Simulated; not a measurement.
# Energy of MgSe along an even scaling of the cell

System: MgSe (2 atoms in the cell).
Method: Kohn-Sham DFT of a periodic cell, PBE0, built-in PAW, no spin polarisation.

The 6 runs differ only in the geometry, by an even scaling of the cell at fixed fractional positions. The structure derives from an entry of the Crystallography Open Database.

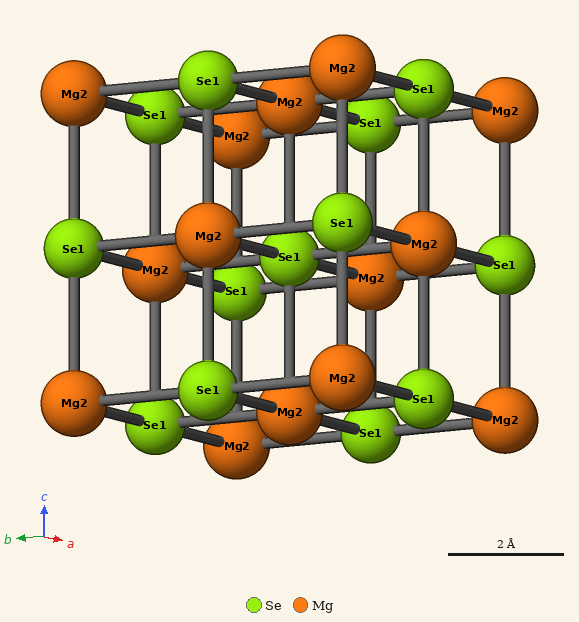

Figure 1. The structure of run 4 (ball-and-stick view of the cell 4 times as large as that of the calculation, set on its symmetry axes, seen at an oblique angle; atoms are numbered from 1 in the order of the input).

**Input of run 4**
```yaml
crystal:
  lattice:
    - [0.0, 2.7435501949, 2.7435501949]
    - [2.7435501949, 0.0, 2.7435501949]
    - [2.7435501949, 2.7435501949, 0.0]
  atoms:
    - { symbol: Se, position: [0.5, 0.5, 0.5] }
    - { symbol: Mg, position: [0.0, 0.0, 0.0] }
hamiltonian:
  xc: pbe0
  pseudopotentials: { kind: paw }
kpoints:
  mp_grid: { grid: [6, 6, 6] }
scf:
  occupations: { method: fermi_dirac, width: 0.05 }
output:
  forces: true
  stress: true
  eigenvalues: true
```

Lattice vectors (Å) and fractional positions of run 4:
```
   0.000000    2.743550    2.743550
   2.743550    0.000000    2.743550
   2.743550    2.743550    0.000000
Se  0.500000  0.500000  0.500000
Mg  0.000000  0.000000  0.000000
```

Run 2 differs from it as follows:
```diff
-    - [0.0, 2.7435501949, 2.7435501949]
-    - [2.7435501949, 0.0, 2.7435501949]
-    - [2.7435501949, 2.7435501949, 0.0]
+    - [0.0, 2.6886644034, 2.6886644034]
+    - [2.6886644034, 0.0, 2.6886644034]
+    - [2.6886644034, 2.6886644034, 0.0]
```

**Results, with one run withheld**

| run | volume per atom (Å³) | free energy per atom, from the lowest run given (meV) | pressure (GPa) | gap on the mesh (eV) |
| --- | --- | --- | --- | --- |
| 1 | 19.031 | 21.67 | 5.41 | 3.49 |
| 2 | 19.436 | ? | ? | ? |
| 3 | 19.841 | 3.12 | 2.04 | 3.41 |
| 4 | 20.651 | 0.00 | −0.72 | 3.33 |
| 5 | 21.056 | 3.32 | −1.90 | 3.29 |
| 6 | 21.461 | 9.50 | −2.97 | 3.25 |

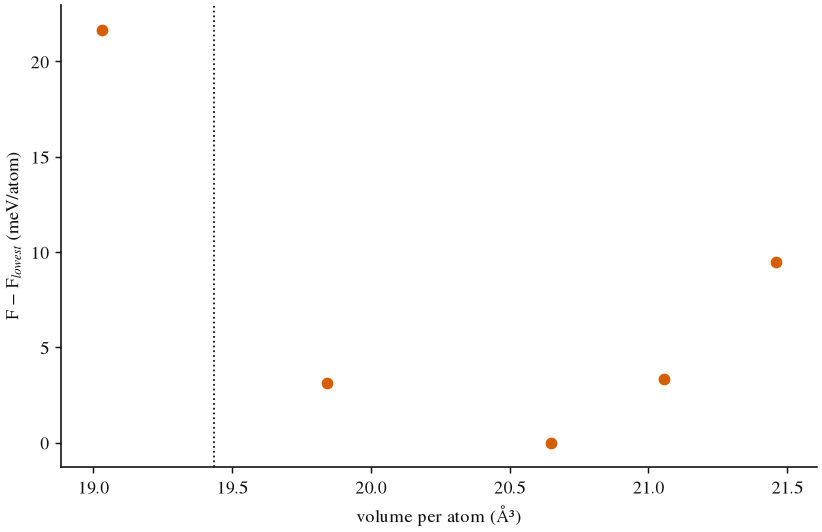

Figure 2. Free energy per atom of the runs given; the dotted line marks run 2.

Fit the runs given and predict run 2.

A cubic polynomial in V^(−2/3) (the Birch–Murnaghan form), fitted to the 5 runs given, misses them by under 0.01 meV per atom. With x = V^(−2/3) − 0.13404 Å⁻², it reads F = −0.48727 + 222.04 x + 5.3131e+05 x² + 72382 x³ (meV per atom). At run 2 it gives 10.27 meV per atom, and the run itself gives 10.27. The slope of the fit gives a pressure −dF/dV of 3.64 GPa there, and the run prints 3.64 GPa. The fit has its minimum at 20.425 Å³ per atom, where V d²F/dV² gives 66.3 GPa: the bulk modulus at this level, since symmetry fixes the shape and the positions. The gap on the mesh goes, without turning, from 3.49 eV in run 1 to 3.25 eV in run 6; run 2 has 3.45 eV. These are gaps of this functional on this mesh, which can miss the band edges; they aren't the measured gap.

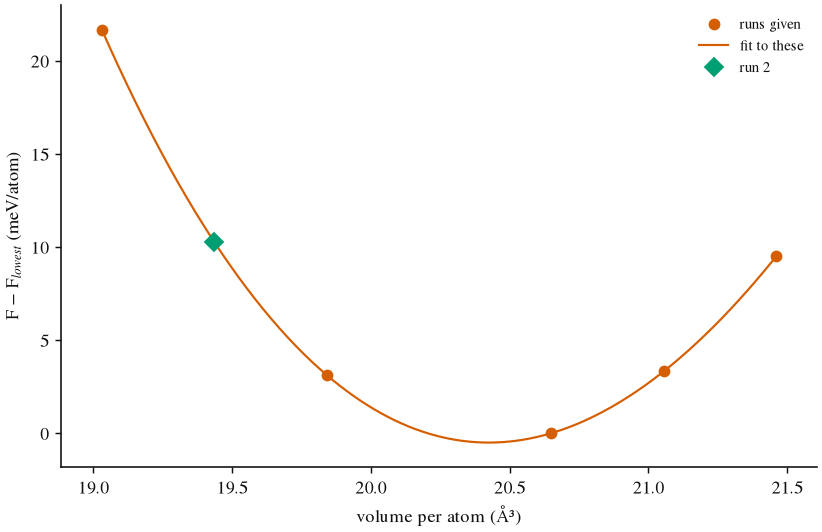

Figure 3. The fit and the withheld run.

**Output, shortened to warnings, some set-up lines, iterations and results (run 2)**
```
Warning: output.stress: scf.convergence.dr2_threshold = 1e-7 eV (the SCF's general default) is looser than the 2e-10 eV advised for a printed stress (1e-10 eV for each atom of the cell: 2). What an SCF threshold leaves in a stress goes as its square root, and in the free energy as the threshold itself, and one threshold admits the most on a small cell: of the crystals measured, under no hybrid …
Warning: output.stress: scf.exx.energy_threshold = 1e-6 eV is looser than the 2e-8 eV advised for a stress under a hybrid functional (1e-8 eV for each atom of the cell: 2). Every SCF of the exchange loop can meet its threshold on dr2 while the loop round them stops early: no threshold on dr2 bounds what that leaves in the stress. Set scf.exx.energy_threshold to 2e-8 eV or tighter. The threshold …
Basis set: ecut = 420 eV, 749 PW (Γ), exchange–correlation on 54×54×54 points (8 copies of the dense FFT grid, shifted against one another)
Symmetry: 48 space group operations
k-points: 16 of 216
Initial density: superposition of atomic densities (neutral atoms: chi_scale 0, normalization atom), corrected by the library's trained network
[...]
SCF iter   1: F=—  HF=-7395.313861 eV  |F-HF|=—  |Δ(HF+E_count)|=         —  Δρ=8.76e-4  dr2=4.88e-4  ethr=1.77e-3  ⟨swp⟩=7.7  Hψ=1130  notcnv=0
SCF iter   2: F=-7395.313876 eV  HF=-7395.313862 eV  |F-HF|=1.37e-5  |Δ(HF+E_count)|=   1.23e-6  Δρ=3.33e-4  dr2=2.35e-5  ethr=9.01e-8  ⟨swp⟩=2.1  Hψ=1343  notcnv=0
SCF 1 stopped early in 2 iterations: F = -7395.313876 eV  dr2 = 2.35e-5
SCF iter   1: F=—  HF=-7397.441575 eV  |F-HF|=—  |Δ(HF+E_count)|=         —  Δρ=3.80e-3  dr2=3.40e-3  ethr=9.04e-7  ⟨swp⟩=6.1  Hψ=1180  notcnv=0
SCF iter   2: F=—  HF=-7397.436134 eV  |F-HF|=—  |Δ(HF+E_count)|=   5.44e-3  Δρ=1.72e-3  dr2=7.49e-4  ethr=9.04e-7  ⟨swp⟩=4.0  Hψ=909  notcnv=0
[... 5 lines ...]
SCF iter   1: F=—  HF=-7397.440990 eV  |F-HF|=—  |Δ(HF+E_count)|=         —  Δρ=3.83e-5  dr2=5.71e-7  ethr=1.36e-6  ⟨swp⟩=2.3  Hψ=552  notcnv=0
SCF iter   2: F=—  HF=-7397.440990 eV  |F-HF|=—  |Δ(HF+E_count)|=   2.63e-7  Δρ=2.43e-5  dr2=1.51e-7  ethr=1.95e-9  ⟨swp⟩=4.0  Hψ=850  notcnv=0
SCF iter   3: F=—  HF=-7397.440990 eV  |F-HF|=—  |Δ(HF+E_count)|=   3.67e-8  Δρ=7.79e-6  dr2=6.19e-8  ethr=3.37e-10  ⟨swp⟩=3.0  Hψ=627  notcnv=0
SCF iter   4: F=-7397.440991 eV  HF=-7397.440991 eV  |F-HF|=5.38e-9  |Δ(HF+E_count)|=   2.96e-7  Δρ=5.33e-6  dr2=6.23e-9  ethr=3.11e-11  ⟨swp⟩=4.3  Hψ=999  notcnv=0
SCF 3 converged in 4 iterations: F = -7397.440991 eV  dr2 = 6.23e-9
  Residual-converged pass: ⟨swp⟩=2.1  Hψ=350  notcnv=0  max |occ|·‖R‖ = 2.4e-6 eV (tolerance 2.4e-6 eV)  dr2=6.23e-9  dr2_onsite=2.12e-9  max |Δocc| = 2.4e-26
hybrid outer 2: dexx = +3.735e-7 eV, tail = 4.27e-8 eV, Δε = 3.48e-3 eV (about 2.02e-4 eV left of the loop's levels)
hybrid SCF converged: 2 outer / 10 inner (+2 warm-up), last move |dexx| = 3.73e-7 eV, tail = 4.27e-8 eV
Stability not checked: this state was not tested for a lower state beside it, because the functional holds exact exchange (a hybrid, or Hartree-Fock), whose exchange loop this test does not read (fock_operator; see scf.lower_state_search)
Free energy (F): -7397.440991 eV
Frozen-core exchange: fock
Harris-Foulkes:  -7397.440991 eV  (|F-HF|=5.38e-9)
Internal energy: -7397.440991 eV  (E = F + TS)
E sigma→0 (E₀):  -7397.440991 eV
Fermi energy:    9.105189 eV
--- Per-component energies (eV) ---
  E_band       = -781.643247
  E_kinetic    = 197.568300
  E_local      = -3764.806452  (includes V_loc(G=0)·N_el)
  E_nonlocal   = -502.650069
  E_hartree    = 1664.414572
  E_xc         = -104.326846
  E_vxc        = -107.013338  (∫ρ·V_xc dr)
  E_exx        = -130.853081  (= α·E_x^exact, valence–valence)
  E_paw        = -2103.352530  (= ΣΔE_a)
  E_vpaw       = 328.131357  (= ΣTr[D̂ρ^β])
  E_aug_tail   = -0.000596  (compensation charges beyond the density's cutoff)
  E_ewald      = -2652.304222
  E_core_change = -1.130067  (= ΣΔE_core)
  E_smearing   = -0.000000  (= −TS)
  E_closure    = -0.000000  (closes the sum)
  Σ components = -7397.440991   (vs F -7397.440991, Δ=0.00e0)
--- Forces (eV/Å), atoms counted from 1 ---
  atom   1  Se     0.00000000    -0.00000000    -0.00000000
  atom   2  Mg     0.00000000    -0.00000000    -0.00000000
  max |Σ_I F_I| component: 1.11e-28 eV/Å
--- Stress (GPa, compression-positive) ---
        3.636605       0.000000      -0.000000
       -0.000000       3.636605      -0.000000
        0.000000      -0.000000       3.636605
  P = ⅓ Tr σ = 3.6366 GPa (36.366 kbar)
```

The program warns: the exchange loop's threshold is looser than advised for the stress; the SCF threshold is looser than advised for the printed stress.

Cost: 6 timed runs behind this (PBE0 single point; inputs of 2 atoms) needed 10 to 15 s of wall time each (median 12 s), on one NVIDIA H100 GPU, with 2 threads of AMD EPYC 7R13 (Zen 3). The hosts were shared, so the times are rough. The program was a development build.
